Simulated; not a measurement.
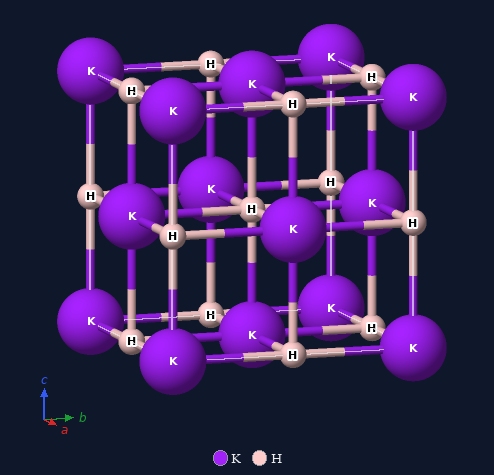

Structure drawing (ball-and-stick), viewed slightly off an axis. The frame is the conventional unit cell; atoms at its boundary are shown with their periodic copies.

Bonding distances used: H–K up to 3.14 Å (cut-off distances).

> Find the formula by counting the atoms in the cell.

KH. The cell holds 4 K, 4 H, counting shared atoms by their share.

> Which Bravais lattice does it have?

Face-centred cubic.

> Determine the space group.

Fm-3m (No. 225), with K on 4a and H on 4b.

> Identify the structure type.

Rock salt (NaCl type).

> How many neighbours does H have, and of what kind?

Six K in an octahedral arrangement.

> In how many dimensions do the bonds extend?

The bonds build a three-dimensional framework.

The cell started as a structure listed in the Materials Project. Earlier steps of the study may have refined or changed the cell and positions. The program was used for an electronic-structure calculation on it.

The PBE single point behind this (2 atoms in its input) took 12 s of wall time on one thread (processor not recorded). Command: `dft run input.yaml --threads 1 --pin off --max-ram 1331MiB --backend cpu --events-out ev --progress --plain --runs-dir out`. The program was a development build.
